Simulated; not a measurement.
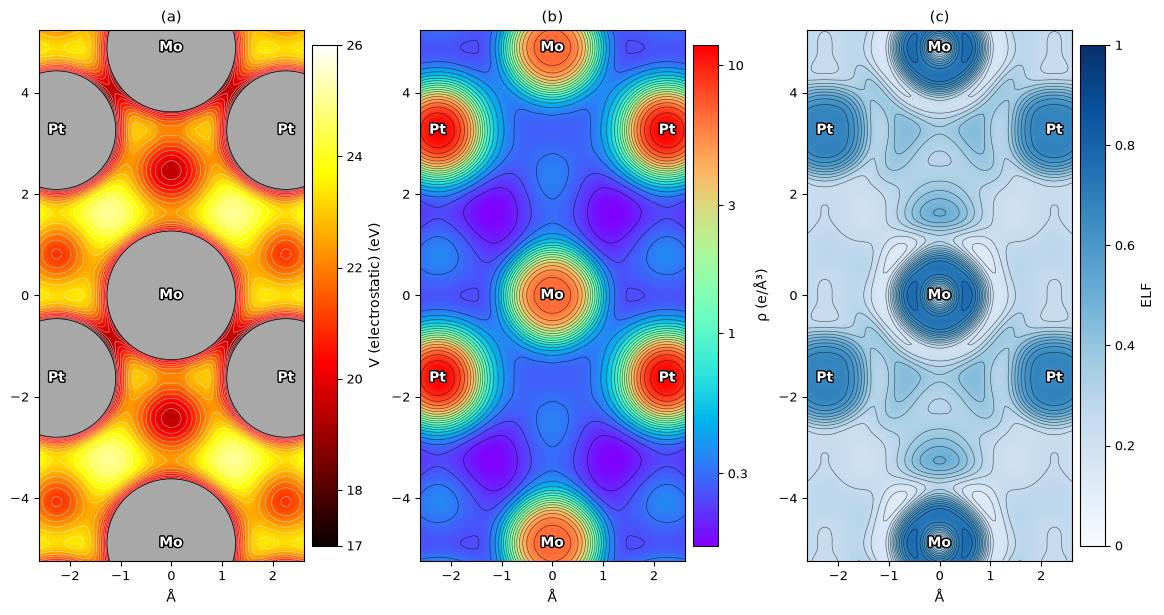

*MoPt. (a) electrostatic potential energy of an electron; (b) valence pseudo-density; (c) ELF on the (110) plane of the conventional cell. Grey discs cover the atomic cores in the potential map.*

Space group P-6m2; a structure from a database of computed crystals, not necessarily the ambient phase; computed pressure about −7 GPa in this cell; the program warned that a starting moment wasn't kept; spin-polarised, but the moments vanished.

These are results of an electronic-structure code, DFT, r2SCAN, PAW with the program's default frozen-core files, scalar-relativistic, not measurements.

In a PAW calculation such maps are meaningful between the atoms, not at the nuclei.

```cif
data_structure
_symmetry_space_group_name_H-M 'P 1'
_symmetry_Int_Tables_number 1
_cell_length_a 2.8215
_cell_length_b 2.8215
_cell_length_c 4.5271
_cell_angle_alpha 90.000
_cell_angle_beta 90.000
_cell_angle_gamma 120.000
_cell_volume 31.21
loop_
_atom_site_label
_atom_site_type_symbol
_atom_site_fract_x
_atom_site_fract_y
_atom_site_fract_z
_atom_site_occupancy
Mo1 Mo 0.66667 0.33333 0.00000 1
Pt1 Pt 0.33333 0.66667 0.50000 1
```

What do the fields say about this system?

Atoms in the plane: Mo and Pt.
Mo–Pt (2.79 Å): the density is about 0.36 e/Å³ at the midpoint; the ELF is about 0.35 at the midpoint.
Between the atoms the lowest density in this plane is 0.16 e/Å³.
The features right at Mo and Pt lie inside the PAW spheres, where the map follows smoothed inner orbitals and isn't to be read closely.
Outside the cores the potential energy rises away from the atoms and is highest about 1.9 Å from the nearest atoms; its zero is arbitrary.

Does the calculation give a band gap?

It has no gap at the Fermi level at this level of theory.

Time and hardware: the run behind this (2 atoms in its input) took 1.9 min of wall time on one thread of Arm Neoverse V2, with a peak memory of 0.59 GiB. The command was `dft run input.yaml --threads 1 --pin off --max-ram 3072MiB --backend cpu --events-out ev --progress --plain --runs-dir out`. The host was shared, and the program was a development build.
